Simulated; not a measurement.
Si₂N₂O: several calculations on one system

### Relaxation

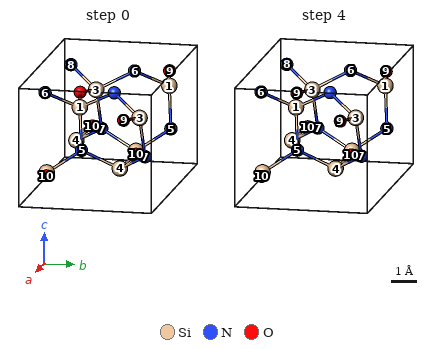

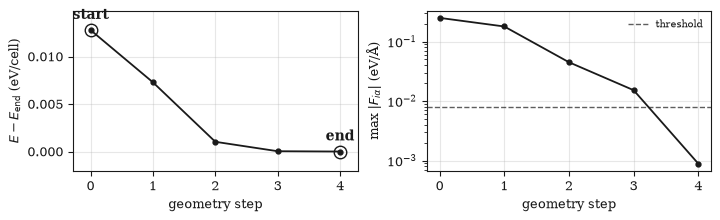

First and last geometry of a relaxation of a crystal of Si₂N₂O (set up in Cmc2_1), with the history of the run. A ball-and-stick model of the conventional cell (2 times the calculation's cell), seen slightly off an axis. Lengths and directions refer to the drawn axes.

Case: strain along c alone, the other axes held, atoms relaxed: +1.5 %.

Method: DFT PBE, scalar-relativistic, plane waves, PAW.

The input:
```yaml
crystal:
  lattice:
    - [4.4816174733, -2.7741297247, 0.0]
    - [4.4816174733, 2.7741297247, 0.0]
    - [0.0, 0.0, 4.9700906102]
  atoms:
    - { symbol: Si, position: [0.0265563422, 0.3273913351, 0.2755526297] }
    - { symbol: Si, position: [0.9734436578, 0.6726086649, 0.7755526297] }
    - { symbol: Si, position: [0.6726086649, 0.9734436578, 0.2755526297] }
    - { symbol: Si, position: [0.3273913351, 0.0265563422, 0.7755526297] }
    - { symbol: "N", position: [0.0957423634, 0.342841933, 0.6197857897] }
    - { symbol: "N", position: [0.9042576366, 0.657158067, 0.1197857897] }
    - { symbol: "N", position: [0.657158067, 0.9042576366, 0.6197857897] }
    - { symbol: "N", position: [0.342841933, 0.0957423634, 0.1197857897] }
    - { symbol: O, position: [0.790182089, 0.209817911, 0.2253231614] }
    - { symbol: O, position: [0.209817911, 0.790182089, 0.7253231614] }
basis:
  ecutwfc: 420
kpoints:
  mp_grid: { grid: [6, 6, 6] }
hamiltonian:
  xc: pbe
scf:
  occupations: { method: gaussian, width: 0.02 }
output:
  forces: true
  stress: true
  eigenvalues: true
relax:
  adjacent_minimum: "off"
  f_tol: 0.008
  max_steps: 40
```

Command:
```bash
dft run input.yaml --threads 2 --pin off --max-ram 5120MiB --backend cpu --events-out ev --progress --plain --runs-dir out
```

Did the run converge, and what did it change?

Answer. It converged. After 4 geometry steps the energy has fallen by 12.8 meV per cell of the calculation. Largest force component: 0.25 eV/Å at the start, 0.00089 eV/Å at the end. The largest moves, 0.044 Å, are those of O9 and O10. O9 goes along [0 1 −1]. By element the largest moves are O 0.044 Å, N 0.027 Å, Si 0.012 Å. The lattice vectors keep their values. Near-neighbour distances that change, for instance: Si1–N5 1.759 → 1.745 Å. Bond angles that change, for instance: Si2–O10–Si4 150.8° → 153.4°. The space group stays Cmc2_1 (No. 36).

```json
{"step": "0", "E − E(0), meV/atom": "0.00", "largest force component, eV/Å": "0.2502"}
{"step": "1", "E − E(0), meV/atom": "-0.55", "largest force component, eV/Å": "0.1793"}
{"step": "2", "E − E(0), meV/atom": "-1.18", "largest force component, eV/Å": "0.0449"}
{"step": "3", "E − E(0), meV/atom": "-1.28", "largest force component, eV/Å": "0.0152"}
{"step": "4", "E − E(0), meV/atom": "-1.28", "largest force component, eV/Å": "0.0009"}
```

### Relaxation

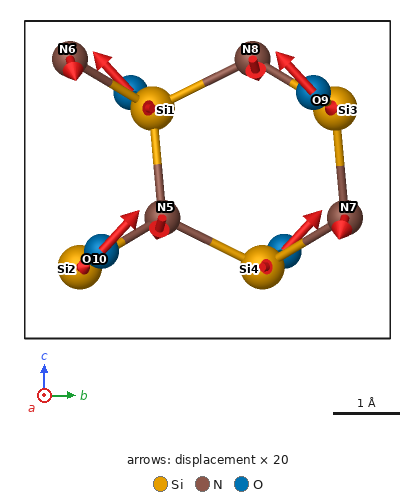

This is a relaxation of solid Si₂N₂O (set up in Cmc2_1). The starting structure is drawn; red arrows show the displacements, 20 times their true length.

The picture is a ball-and-stick view of the conventional cell (2 times the calculation's cell), seen along the a axis. Lengths and directions refer to the drawn axes.

Case: strain along c alone, the other axes held, atoms relaxed: -1.5 %.

All numbers below come from DFT PBE, scalar-relativistic, plane waves, PAW.

Input file:
```yaml
crystal:
  lattice:
    - [4.4816174733, -2.7741297247, 0.0]
    - [4.4816174733, 2.7741297247, 0.0]
    - [0.0, 0.0, 4.8231913803]
  atoms:
    - { symbol: Si, position: [0.0265563422, 0.3273913351, 0.2755526297] }
    - { symbol: Si, position: [0.9734436578, 0.6726086649, 0.7755526297] }
    - { symbol: Si, position: [0.6726086649, 0.9734436578, 0.2755526297] }
    - { symbol: Si, position: [0.3273913351, 0.0265563422, 0.7755526297] }
    - { symbol: "N", position: [0.0957423634, 0.342841933, 0.6197857897] }
    - { symbol: "N", position: [0.9042576366, 0.657158067, 0.1197857897] }
    - { symbol: "N", position: [0.657158067, 0.9042576366, 0.6197857897] }
    - { symbol: "N", position: [0.342841933, 0.0957423634, 0.1197857897] }
    - { symbol: O, position: [0.790182089, 0.209817911, 0.2253231614] }
    - { symbol: O, position: [0.209817911, 0.790182089, 0.7253231614] }
basis:
  ecutwfc: 420
kpoints:
  mp_grid: { grid: [6, 6, 6] }
hamiltonian:
  xc: pbe
scf:
  occupations: { method: gaussian, width: 0.02 }
output:
  forces: true
  stress: true
  eigenvalues: true
relax:
  adjacent_minimum: "off"
  f_tol: 0.008
  max_steps: 40
```

Launched with:
```bash
dft run input.yaml --threads 2 --pin off --max-ram 5120MiB --backend cpu --events-out ev --progress --plain --runs-dir out
```

What happened in the run?

Answer. The largest moves, 0.043 Å, are those of O9 and O10. O9 goes roughly along [0 −1 1]. By element the largest moves are O 0.043 Å, N 0.028 Å, Si 0.012 Å. The cell doesn't change. Among the contacts that change: Si1–N5 1.710 → 1.724 Å. Bond angles that change, for instance: Si2–O10–Si4 151.1° → 148.5°. The space group stays Cmc2_1 (No. 36). The energy falls by 1.6 meV per atom in 4 geometry steps. Largest force component: 0.32 eV/Å at the start, 0.0019 eV/Å at the end. Cost: 91 s on 2 threads of Intel(R) Xeon(R) Processor @ 2.50GHz (Skylake/Cascade Lake) (shared host), peak memory 0.5 GiB.

### A change

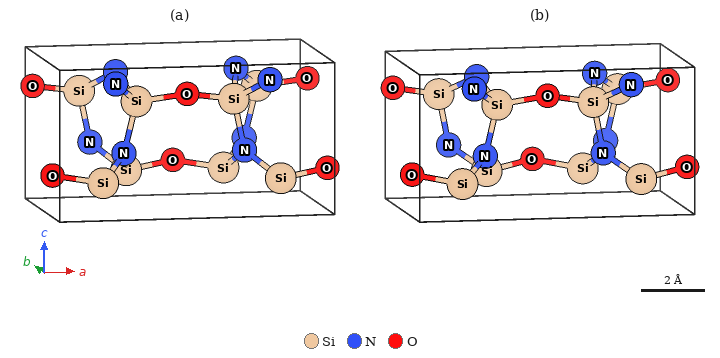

Left: solid Si$_{2}$N$_{2}$O (set up in Cmc2_1). Right: the same structure after one change, at the same scale. Style: ball-and-stick. Shown: the conventional cell (2 times the calculation's cell), slightly off an axis. Lengths and directions refer to the drawn axes.

These are results of an electronic-structure code, DFT PBE, scalar-relativistic, plane waves, PAW, not measurements. (plane-wave cutoff 420 eV; k-point mesh 6 × 6 × 6; occupations gaussian; smearing width 0.02 eV; no spin polarisation)

### What distinguishes the right structure from the left one?

Strain along c alone, −3.0 %, is applied. The other axes are held and the atoms relaxed.

### How do the computed properties respond?

Energy change: +10.7 meV per atom. The pressure goes from 0.0 to 3.9 GPa. The principal stresses (compression positive) are 9.4 GPa along c, 1.5 GPa along a, 1.0 GPa along b. Cell: a unchanged at 8.963 Å, b unchanged at 5.548 Å, c 4.897 → 4.750 Å (−3.0 %). Volume −3.0 %. The largest moves relative to the cell, 0.083 Å, are those of O atoms. Largest moves by element: O 0.083 Å, N 0.056 Å, Si 0.025 Å. Some distances before and after: N–Si 1.738 → 1.716 to 1.734 Å. The space group stays Cmc2_1 (No. 36).
